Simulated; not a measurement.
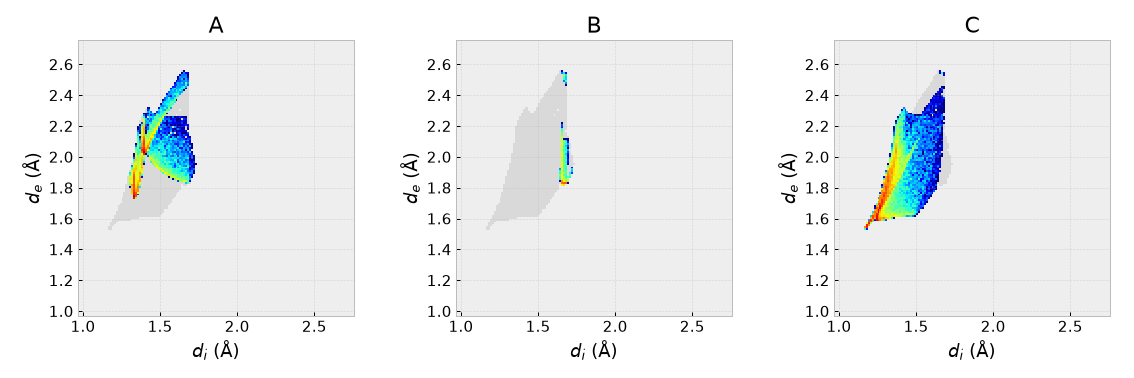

Fingerprint plots of the Hirshfeld surface computed for one CO3 unit (covalently bonded non-metal atoms) in BaCO₃ in space group R3m, each panel colouring one kind of contact over the whole plot in grey. The kinds are C···O, O···Ba, O···O, in shuffled order.

The surface is where the fragment's share of the procrystal density (the sum of the densities of spherically averaged neutral Hartree-Fock atoms) equals one half. d_i and d_e are the distances from the surface to the nearest nucleus inside and outside. From Rb on the atoms have core potentials, so only their outer electrons count.

Source of the atomic positions: the geometry relaxed with DFT, PBEsol, plane waves, PAW.

```cif
data_structure
_symmetry_space_group_name_H-M 'R3m:H'
_symmetry_Int_Tables_number 160
_cell_length_a 5.3011
_cell_length_b 5.3011
_cell_length_c 9.0697
_cell_angle_alpha 90.000
_cell_angle_beta 90.000
_cell_angle_gamma 120.000
_cell_volume 220.73
loop_
_atom_site_label
_atom_site_type_symbol
_atom_site_symmetry_multiplicity
_atom_site_Wyckoff_symbol
_atom_site_fract_x
_atom_site_fract_y
_atom_site_fract_z
_atom_site_occupancy
Ba1 Ba 3 a 0.33333 0.66667 0.69123 1
C1 C 3 a 0.33333 0.66667 0.13468 1
O1 O 9 b 0.05190 0.52595 0.13181 1
```

Q: Which panel shows which contact, and what share of the surface does each take?

A: A: O···O, 36 % of the area, smallest d_i + d_e about 3.1 Å. B: C···O, 5 % of the area, smallest d_i + d_e about 3.5 Å. C: O···Ba, 53 % of the area, smallest d_i + d_e about 2.7 Å.

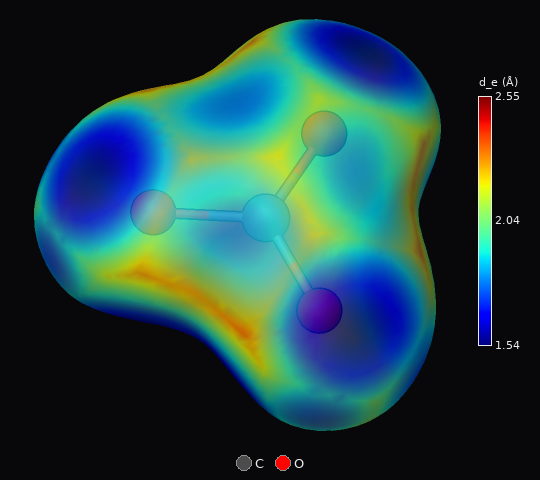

Hirshfeld surface computed for one CO3 unit (covalently bonded non-metal atoms) in BaCO3 (R3m), coloured by d_e.

The PBEsol relaxation behind this (5 atoms in its input) took 16 s of wall time on 4 threads of Arm Neoverse V1, with a peak memory of 0.43 GiB. Command: `dft run input.yaml --threads 4 --pin off --max-ram 5529MiB --backend cpu --events-out ev --progress --plain --runs-dir out`. The host was shared with other jobs. The program was a development build.
